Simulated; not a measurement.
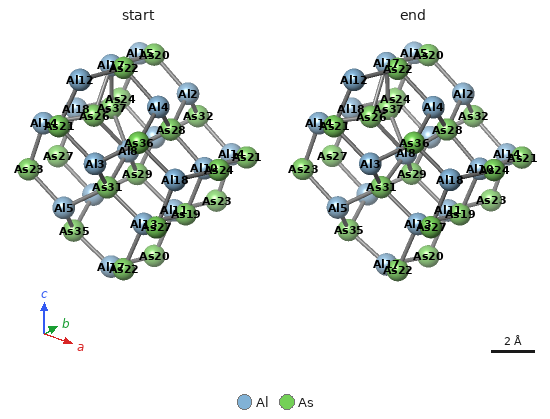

The structure of a defect cell of composition Al18As19 (cell charge +1) before (left) and after (right) a relaxation, at one scale.

The picture is a ball-and-stick view of the atoms within 5.8 Å of the atom that moves most (axes of the larger cell on standard axes (2 times the calculation's cell) (origin shifted)), seen slightly off an axis.

Case: As interstitial, charge +1, atoms relaxed at the host's cell.

Theory: DFT PBE, scalar-relativistic, plane waves, PAW. Settings: plane-wave cutoff 420 eV; k-point mesh 2 × 2 × 2; occupations gaussian; smearing width 0.01 eV; mesh shifted by (0.5, 0.5, 0.5); no spin polarisation; atoms relaxed in a fixed cell; force threshold 0.025 eV/Å; at most 45 steps.

**Summarise the run.**

The atom that moves furthest is an Al atom (0.17 Å along [2 0 −1]). Largest moves by element: Al 0.17 Å, As 0.11 Å. The lattice vectors keep their values. Some distances before and after: Al–As 2.593 → 2.707 Å, Al–As 2.393 → 2.471 Å, As–As 2.470 → 2.412 Å, Al–As 2.542 → 2.591 Å. Among the angles between lasting bonds that change: As–Al–As 138.3° → 132.1°, As–Al–As 138.5° → 132.4°, As–Al–As 125.2° → 119.4°. The energy falls by 0.171 eV per cell of the calculation in 3 geometry steps. Largest force component: 0.53 eV/Å at the start, 0.016 eV/Å at the end. Cost: 110 s on 4 threads of Intel(R) Xeon(R) Platinum 8259CL CPU @ 2.50GHz (Skylake/Cascade Lake), with other jobs on the host, peak memory 3.3 GiB.

Limits of the set-up: the cell is charged, on a uniform background, and energies carry no finite-size correction.
